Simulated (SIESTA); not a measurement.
**AlCu: 7 runs along one coordinate**

System: AlCu (Pm-3m, 2 atoms in the cell).
Method: Kohn-Sham DFT of a periodic cell, PBEsol, PseudoDojo 0.4 standard, converted to PSML, no spin polarisation (SIESTA 5.4.2).

The 7 runs differ only in the geometry, by an even scaling of the cell at fixed fractional positions. The structure derives from a Materials Project entry.

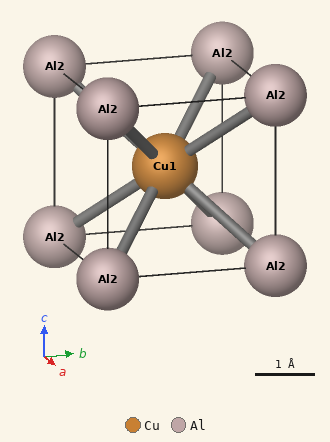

Figure 1. The structure of run 4 (ball-and-stick view of the cell of the calculation, seen slightly off an axis; atoms are numbered from 1 in the order of the input). An atom can appear more than once, as a periodic image.

## Input of run 4
```
SystemName                      AlCu
SystemLabel                     AlCu
NumberOfSpecies                 2
NumberOfAtoms                   2
%block ChemicalSpeciesLabel
  1  29 Cu
  2  13 Al
%endblock ChemicalSpeciesLabel

LatticeConstant                 1.0 Ang
%block LatticeVectors
     2.9975090000     0.0000000000     0.0000000000
     0.0000000000     2.9975090000     0.0000000000
     0.0000000000     0.0000000000     2.9975090000
%endblock LatticeVectors
AtomicCoordinatesFormat         Fractional
%block AtomicCoordinatesAndAtomicSpecies
     0.5000000000     0.5000000000     0.5000000000  1  Cu
     0.0000000000     0.0000000000     0.0000000000  2  Al
%endblock AtomicCoordinatesAndAtomicSpecies

%block kgrid.MonkhorstPack
    9   0   0  0.0
    0   9   0  0.0
    0   0   9  0.0
%endblock kgrid.MonkhorstPack
XC.Functional                   GGA
XC.Authors                      PBEsol
PAO.BasisSize                   DZP
PAO.EnergyShift                 0.003 Ry
Mesh.Cutoff                     800 Ry
OccupationFunction              FD
ElectronicTemperature           0.05 eV
MaxSCFIterations                120
SCF.MustConverge                false
SCF.Mixer.Method                Pulay
SCF.Mixer.Weight                0.25
SCF.Mixer.History               8
SCF.DM.Tolerance                5.0e-05
SCF.H.Tolerance                 1.0e-03 eV
WriteForces                     true
Charge.Mulliken                 end
Charge.Hirshfeld                end
Charge.Voronoi                  end
SaveRho                         true
SaveElectrostaticPotential      true
%block PAO.Basis
  Cu 5
  n=3 0 2
    2.374 0.000
  n=4 0 2
    7.224 0.000
  n=3 1 2
    2.662 0.000
  n=4 1 1
    7.224
  n=3 2 2
    4.908 0.000
%endblock PAO.Basis
```

Command:
```bash
siesta AlCu.fdf > AlCu.out 2>&1
```

Lattice vectors (Å) and fractional positions of run 4:
```
   2.997509    0.000000    0.000000
   0.000000    2.997509    0.000000
   0.000000    0.000000    2.997509
Cu  0.500000  0.500000  0.500000
Al  0.000000  0.000000  0.000000
```

Run 3 has the same physical settings and fractional positions; its lattice vectors (Å) are:
```
   2.977391    0.000000    0.000000
   0.000000    2.977391    0.000000
   0.000000    0.000000    2.977391
```

## Results, with one run withheld

| run | volume per atom (Å³) | free energy per atom, from the lowest run given (meV) | pressure (GPa) |
| --- | --- | --- | --- |
| 1 | 12.658 | 0.11 | 1.57 |
| 2 | 12.928 | 0.00 | −1.19 |
| 3 | 13.197 | ? | ? |
| 4 | 13.466 | 11.73 | −5.56 |
| 5 | 13.736 | 22.72 | −7.45 |
| 6 | 14.005 | 36.62 | −9.04 |
| 7 | 14.274 | 53.04 | −10.41 |

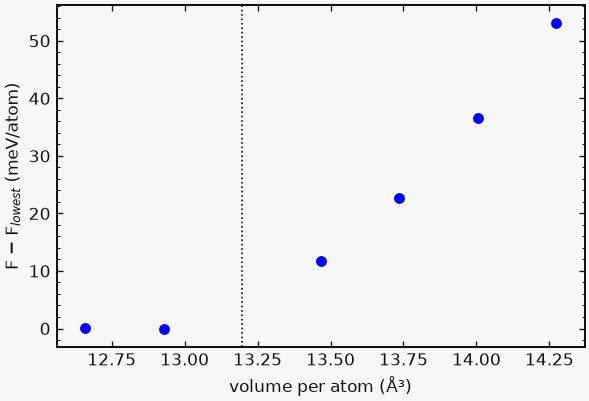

Figure 2. Free energy per atom of the runs given; the dotted line marks run 3.

Estimate the energy of run 3 from the others.

A cubic polynomial in V^(−2/3) (the Birch–Murnaghan form), fitted to the 6 runs given, misses them by at most 0.02 meV per atom. With x = V^(−2/3) − 0.17646 Å⁻², it reads F = 12.599 − 4131.6 x + 3.2214e+05 x² + 5.8659e+05 x³ (meV per atom). At run 3 it gives 4.03 meV per atom, and the run itself gives 4.00. The slope of the fit gives a pressure −dF/dV of −3.54 GPa there, and the run prints −3.56 GPa. The fit has its minimum at 12.799 Å³ per atom, where V d²F/dV² gives 124 GPa: the bulk modulus at this level, since symmetry fixes the shape and the positions.

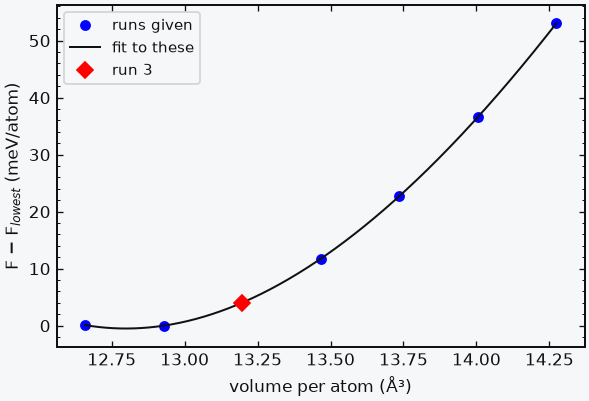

Figure 3. The fit and the withheld run.

## Some lines of the output (run 3)
```
[...]
outcell: Cell volume (Ang**3)        :     26.3941
stepf: Fermi-Dirac step function
siesta: Etot    =     -5175.562911
siesta: FreeEng =     -5175.572212
        iscf     Eharris(eV)        E_KS(eV)     FreeEng(eV)     dDmax    Ef(eV) dHmax(eV)
siesta: E_KS(eV) =            -5218.3429
siesta: E_KS - E_eggbox =     -5218.3429
siesta: Etot    =     -5218.342882
siesta: FreeEng =     -5218.350634
siesta:         Fermi =      -3.887720
siesta: Cell volume =         26.394143 Ang**3
    Orbital volume contribution        =           2.634925 eV
```

Notes: Points of doubt noted for this run: mulliken charges of long orbitals. With a small basis of atomic orbitals these values can differ much from converged plane-wave results.

Time and hardware: 7 timed runs behind this (PBEsol single point; inputs of 2 atoms) took 1.7 to 2.1 min of wall time each (median 2 min), on one thread of Arm Neoverse V2. The hosts were shared with other jobs.
